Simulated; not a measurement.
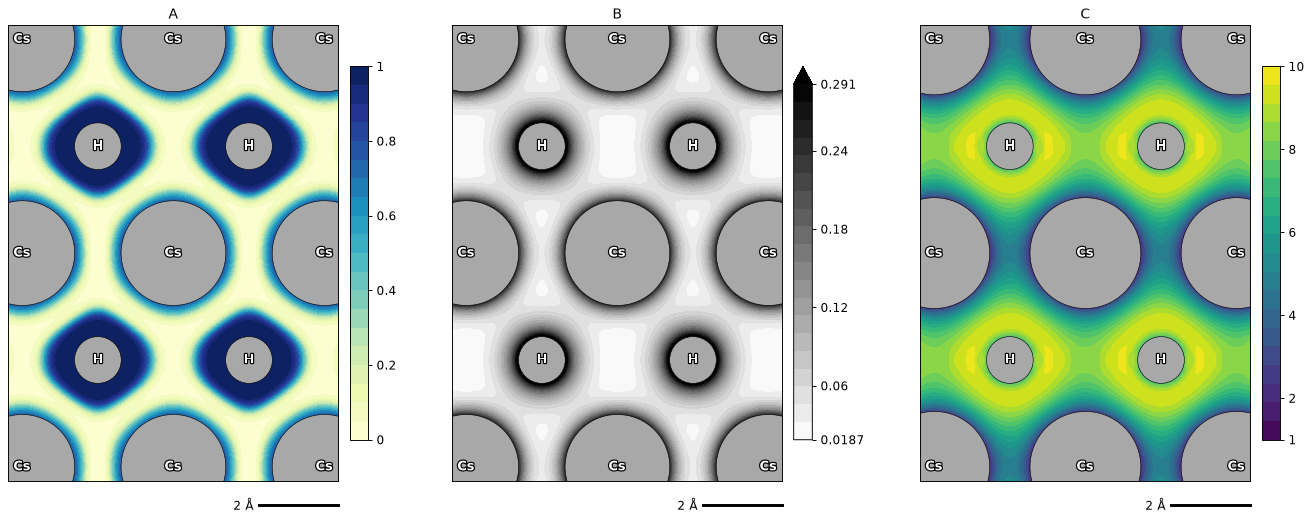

CsH: 3 fields on the (011̄) plane of the conventional cell, with unlabelled colour scales. Grey discs cover the atomic cores.

Space group Pm-3m; a cell that goes back to a database of computed crystals (as listed there, or changed since), not necessarily the ambient phase.

The calculation used DFT, r2SCAN, PAW with the program's default frozen-core files, scalar-relativistic; relaxation of cell and atoms.

Question: Match the panels to the quantities (electron localisation function, electrostatic potential energy of an electron and valence pseudo-density).

Answer: Panel A: electron localisation function. Panel B: valence pseudo-density. Panel C: electrostatic potential energy of an electron (low next to the atoms, rising into the space between them). From the grid: Cs–H (3.31 Å): the density is about 0.08 e/Å³ at the midpoint; the ELF climbs to about 1 towards the hydrogen.

Cost: a run of the r2SCAN relaxation behind this (2 atoms in its input) needed 6.3 s of wall time on one thread of Intel Xeon 6975P-C (Granite Rapids), with a peak memory of 0.53 GiB. The host was shared, so the time is rough. The program was a development build.
